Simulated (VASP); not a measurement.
**CsI: density, localisation and related maps**

```cif
data_structure
_symmetry_space_group_name_H-M 'P 1'
_symmetry_Int_Tables_number 1
_cell_length_a 5.5254
_cell_length_b 7.8331
_cell_length_c 5.4914
_cell_angle_alpha 90.000
_cell_angle_beta 90.000
_cell_angle_gamma 90.000
_cell_volume 237.67
loop_
_atom_site_label
_atom_site_type_symbol
_atom_site_fract_x
_atom_site_fract_y
_atom_site_fract_z
_atom_site_occupancy
Cs1 Cs 0.00000 0.00000 0.24182 1
Cs2 Cs 0.50000 0.50000 0.75818 1
I1 I 0.00000 0.50000 0.26235 1
I2 I 0.50000 0.00000 0.73765 1
```

Space group Pmmn; a structure from a database of computed crystals, not necessarily the ambient phase.

Method: VASP 6.6.1, Kohn-Sham DFT of a periodic cell, LDA, VASP PAW LDA potentials, recommended.

In a PAW calculation such maps are meaningful between the atoms, not at the nuclei.

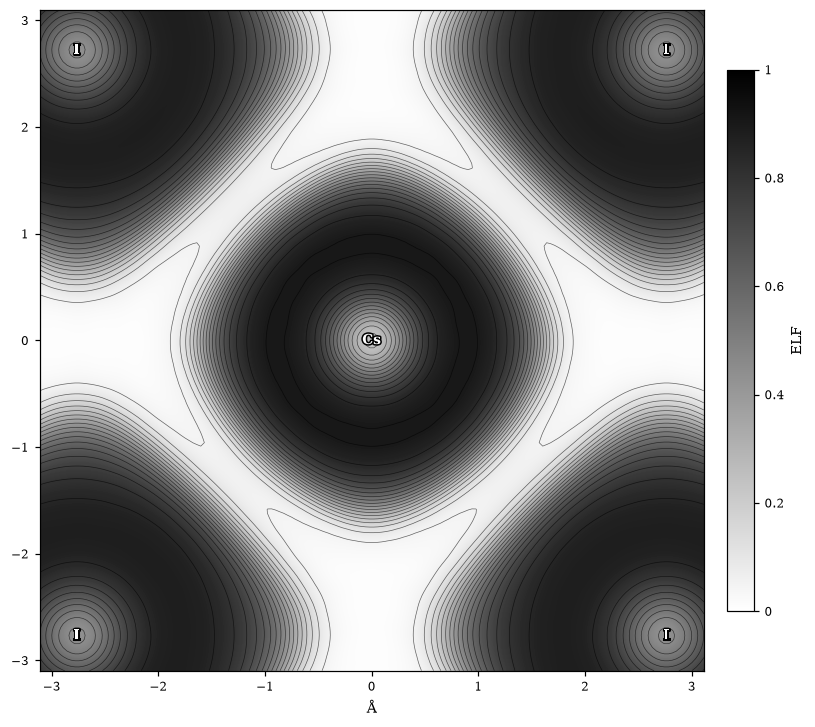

Figure 1. ELF on the (010) plane of the conventional cell.

**What does the map show?**

Atoms in the plane: Cs and I.
Cs–I (3.88 Å): the ELF is about 0.10 at the midpoint; a largely ionic contact.
The features right at Cs lie inside the PAW spheres, where the map follows smoothed inner orbitals and isn't to be read closely.

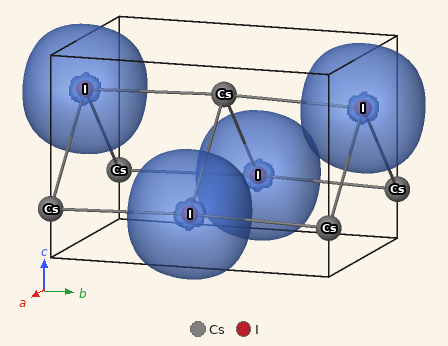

Figure 2. Isosurface of the ELF at 0.65 (blue), seen slightly off an axis. Only the valence region is drawn (cores and ρ < 0.01 e/Å³ removed). Sticks mark near contacts.

**Where are the electrons localised?**

The ELF exceeds this value in two regions wrapped around I (the valence shell of each), counted in one cell of 4 atoms. Regions shared between cells count once.

**Does the calculation make it a metal, or give it a gap?**

It is gapped, with a Kohn–Sham gap of 3.5 eV on the k-point mesh (the band edges may lie off the mesh, which would make the gap smaller).

Timing: the LDA single point behind this (4 atoms in its input) took 3.1 min on one MPI rank of AMD EPYC 7R43 (Zen 3). Launch command: `mpirun -np 1 vasp_std > vasp.out`. The host was shared with other jobs.
